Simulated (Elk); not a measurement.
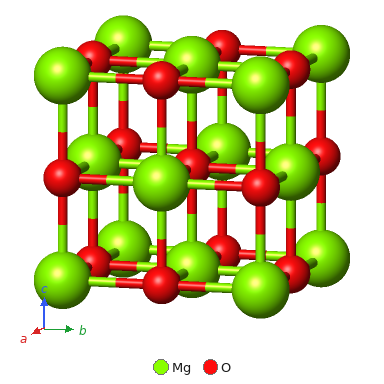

System: MgO, space group Fm-3m (No. 225). The picture shows the conventional cell.

Input file:
```
tasks
  0
  33
  43
  53

xctype
  22

rgkmax
  10.0

gmaxvr
  20.0

lmaxapw
  10

lmaxo
  8

nrmtscf
  1.5

nxlo
  2

lorbcnd
  .true.

nempty
  8

epspot
  1e-06

epsengy
  1e-05

maxscl
  120

stype
  3

swidth
  0.001837466

tforce
  .true.

plot3d
  0 0 0
  1 0 0
  0 1 0
  0 0 1
  15 15 15

tshift
  .false.

sppath
  './'

avec
  0.00000000000 3.96275831516 3.96275831516
  3.96275831516 0.00000000000 3.96275831516
  3.96275831516 3.96275831516 0.00000000000

atoms
  2
  'Mg.in'
  1
  0.0000000000 0.0000000000 0.0000000000   0.000 0.000 0.000
  'O.in'
  1
  0.5000000000 0.5000000000 0.5000000000   0.000 0.000 0.000

ngridk
  11 11 11
```

Command:
```bash
OMP_NUM_THREADS=4 elk
```

How it was computed, with Elk 11.2.3 (patched build): all-electron LAPW DFT, no spin polarisation; energies at scaled volumes of the given cell, shape and fractions fixed, counted from the fit's minimum, third-order Birch-Murnaghan fit. Level: PBEsol.

```csv
setting,value
k mesh,11×11×11
occupations,Fermi–Dirac
smearing width,0.05 eV
potentials,APW+lo converged
program settings,rgkmax 10
```

Predict the energy against volume. The volume takes the values 8.6681, 8.8525, 9.0370, 9.2214, 9.4058, 9.5902, 9.7747 Å³/atom.

A third-order Birch–Murnaghan fit gives V0 = 9.36 Å³/atom, B0 = 157 GPa and B′ = 4.1. The energy is 28.45 meV/atom at volume 8.6681 Å³/atom and 8.43 meV/atom at 9.7747 Å³/atom; the lowest computed point is at volume 9.4058 Å³/atom (0.12 meV/atom), and no other minimum shows.

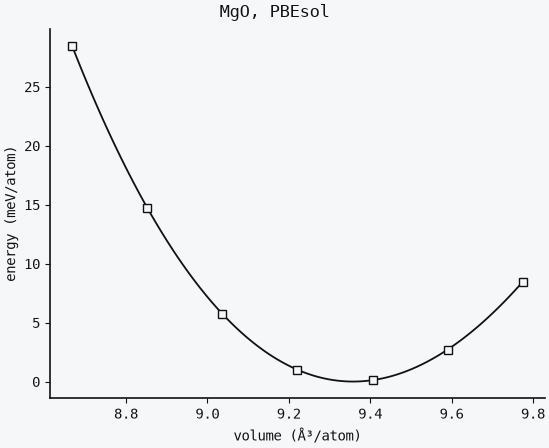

Run time: the PBEsol single point behind this (2 atoms in its input) needed 2.8 min (wall time) on 4 threads of Arm Neoverse V2. The host was shared, so the time is rough.
